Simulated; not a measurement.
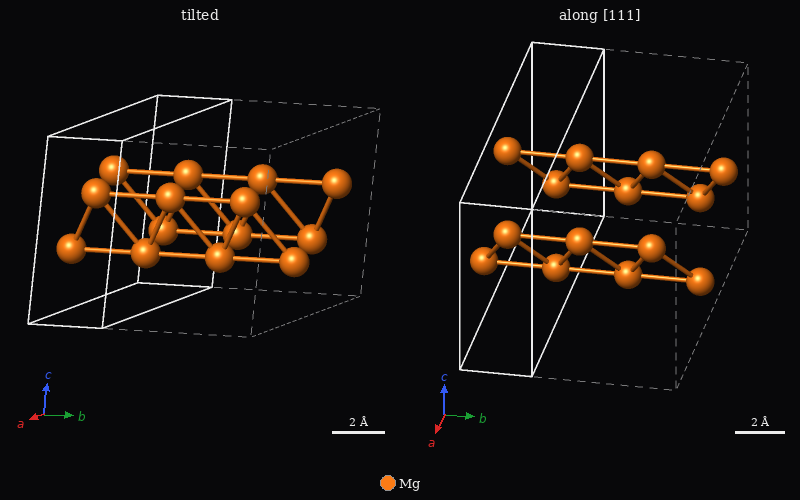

The image is a ball-and-stick drawing of a crystal, viewed slightly off an axis and along [111]. Solid lines give the conventional unit cell, repeated here 1×3×1 times. Cell: a = 11.423 Å, b = 3.088 Å, c = 7.330 Å, α = 90.00°, β = 106.45°, γ = 90.00°.

Describe the crystal.

The element is magnesium. Space group C2/m (No. 12), lattice base-centred monoclinic. The cell holds four atoms. About every Mg there are four Mg at about 3.1 Å. The bonds build Mg chains along [010].

The cell started as a structure based on an entry of the Materials Project. Earlier steps of the study may have refined or changed the cell and positions. It was run through an electronic-structure code as a DFT input.

Timing: the PBE single point behind this (2 atoms in its input) took 1.4 s on 2 threads of Arm Neoverse V2, with a peak memory of 0.4 GiB. The host was shared with other jobs. The program was a development build.
